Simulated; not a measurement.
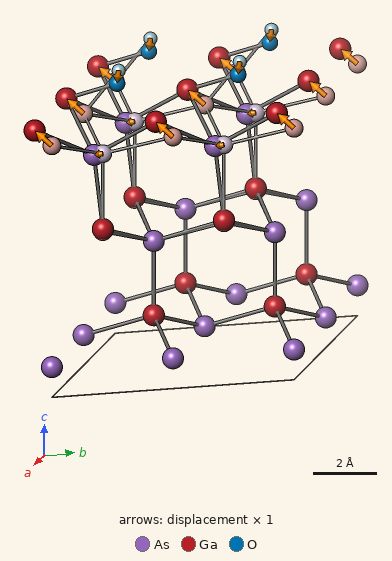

This is a constrained relaxation of a slab of composition Ga₃As₃O (cut from the F-43m phase). The starting structure is drawn faded, the final one solid; orange arrows show the displacements, at their true length.

Style: ball-and-stick. Shown: the 2 × 2 repeat of the cell, outlined in the plane, without the vacuum, slightly off an axis.

Case: O put at a bridge As-As site. The slab is the (1 1 1) face of GaAs with O on it. 3 atoms are held fixed.

Computed with DFT PBEsol, scalar-relativistic, plane waves, PAW. Settings: plane-wave cutoff 420 eV; k-point mesh 9 × 9 × 1; occupations gaussian; smearing width 0.05 eV; collinear spin; dipole correction; atoms relaxed in a fixed cell; force threshold 0.03 eV/Å; at most 70 steps.

**Atoms of which element are displaced furthest, and by how much?**

Gallium: up to 0.73 Å, against 0.43 Å for oxygen.

**What happened in the run?**

Over 7 accepted moves (8 points after the start) the energy falls by 0.480 eV per cell of the calculation. The largest force component left free by the constraints goes from 1.8 to 0.029 eV/Å. 1 step only repeated the SCF at the same geometry. The largest move is that of a Ga atom, 0.73 Å at 51° to the normal (+c side). Largest moves by element: Ga 0.73 Å, O 0.43 Å, As 0.30 Å. The lattice vectors keep their values. Among the contacts that change: As–Ga 2.417 → 2.753 Å, As–Ga 2.573 → 2.452 Å, Ga–O 1.893 → 1.776 Å, As–Ga 2.417 → 2.379 Å. Bond angles that change, for instance: As–Ga–O 144.7° → 168.8°, Ga–As–Ga 111.7° → 93.2°, As–Ga–As 111.7° → 93.2°.

Limits of the set-up: the periodic images lie only 4.0 Å apart, so the values are limited by the cell's size.

Cost: the PBEsol relaxation behind this (7 atoms in its input) needed 13 min (wall time) on 2 threads of Arm Neoverse V2, with a peak memory of 1.3 GiB. The command was `dft run input.yaml --threads 2 --pin off --max-ram 5120MiB --backend cpu --events-out ev --progress --plain --runs-dir out`. The host was shared with other jobs. The program was a development build.
